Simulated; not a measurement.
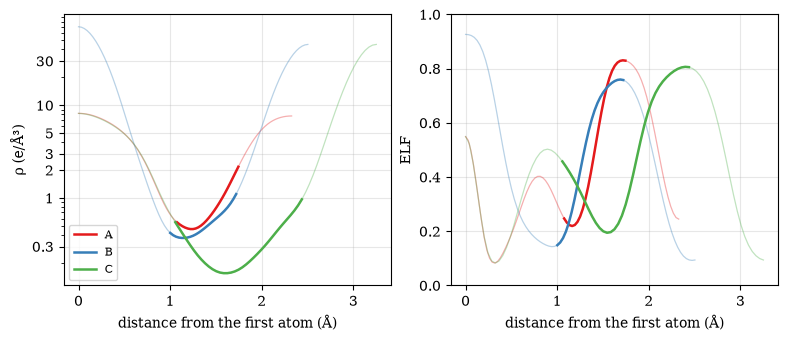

*CuBiSeO. Valence electron density and ELF along straight lines between neighbouring atoms. Thin, pale parts lie inside the atomic spheres.*

Space group P4/nmm; a structure from a database of computed crystals, not necessarily the ambient phase; started from the database structure prototype, which need not be the ambient phase; not relaxed (largest force 0.4 eV/Å); computed pressure about 3 GPa in this cell.

The calculation used DFT, PBE with spin-orbit coupling, plane waves, PAW.

In a PAW calculation such maps are meaningful between the atoms, not at the nuclei.

```cif
data_structure
_symmetry_space_group_name_H-M 'P 1'
_symmetry_Int_Tables_number 1
_cell_length_a 3.9164
_cell_length_b 3.9164
_cell_length_c 9.0307
_cell_angle_alpha 90.000
_cell_angle_beta 90.000
_cell_angle_gamma 90.000
_cell_volume 138.52
loop_
_atom_site_label
_atom_site_type_symbol
_atom_site_fract_x
_atom_site_fract_y
_atom_site_fract_z
_atom_site_occupancy
Cu1 Cu 0.00000 0.00000 0.50000 1
Cu2 Cu 0.50000 0.50000 0.50000 1
Bi1 Bi 0.00000 0.50000 0.86103 1
Bi2 Bi 0.50000 0.00000 0.13897 1
Se1 Se 0.50000 0.00000 0.67262 1
Se2 Se 0.00000 0.50000 0.32738 1
O1 O 0.50000 0.50000 0.00000 1
O2 O 0.00000 0.00000 0.00000 1
```

**Which curve belongs to which contact (Bi–O, Bi–Se and Cu–Se)? The first atom named is at distance zero.**

Curve A: Bi–O (2.33 Å): ρ is about 0.48 e/Å³ halfway; the ELF peaks at about 0.85 in the valence shell of O, 0.6 Å from its nucleus, and drops to about 0.20 between the two atoms (no shared electron pair shows on this line). Curve B: Cu–Se (2.50 Å): ρ at the midpoint is about 0.39 e/Å³; the ELF is about 0.40 at the midpoint. Curve C: Bi–Se (3.25 Å): ρ at the midpoint is about 0.15 e/Å³; the ELF is about 0.20 at the midpoint.

Timing: the run behind this (8 atoms in its input) took 77 s on 4 threads of Arm Neoverse V1, with a peak memory of 1.8 GiB. The command was `dft run input.yaml --threads 4 --pin off --max-ram 9216MiB --backend cpu --events-out ev --progress --plain --runs-dir out`. The host was shared, and the program was a development build.
